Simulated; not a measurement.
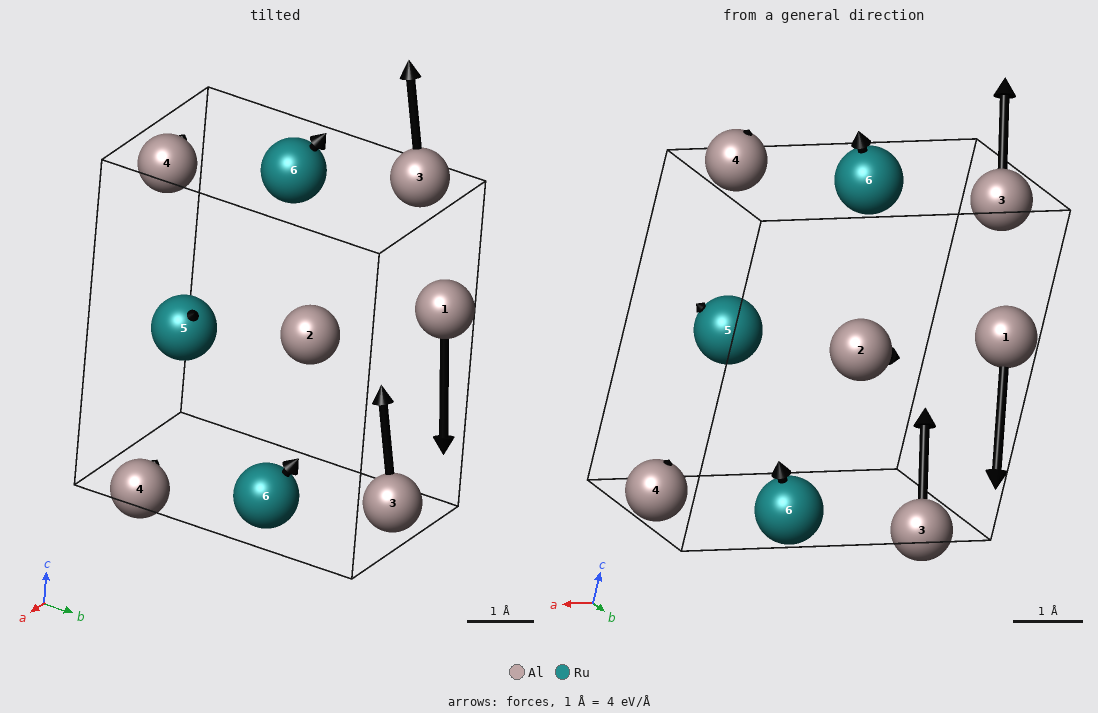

The figure gives a spheres-only picture of the atoms, viewed slightly off an axis and from a general direction. Lines trace the edges of the cell (the run's own, in a reduced setting). The arrows are the computed forces on the atoms.

System: Al₂Ru. Level of theory and settings: unnamed code, DFT r2SCAN, scalar-relativistic, plane waves, PAW, plane-wave cutoff 500 eV, k-points about 0.17 Å⁻¹ apart, Gaussian smearing of 0.03 eV, no spin polarisation.

### Are the atoms in equilibrium?

No. The atoms still feel forces of up to about 7.4 eV/Å, far above a usual threshold of 0.01 to 0.03 eV/Å.

### Where does the largest force act?

Al1, about 7.4 eV/Å.

The cell started as a structure listed in the Materials Project. The cell was then strained or its atoms displaced on purpose. It was run through an electronic-structure code as a DFT input.

The r2SCAN single point behind this (6 atoms in its input) took 58 s on 2 threads of Intel Xeon 6975P-C (Granite Rapids), with a peak memory of 1.5 GiB. The host was shared with other jobs. The program was a development build.
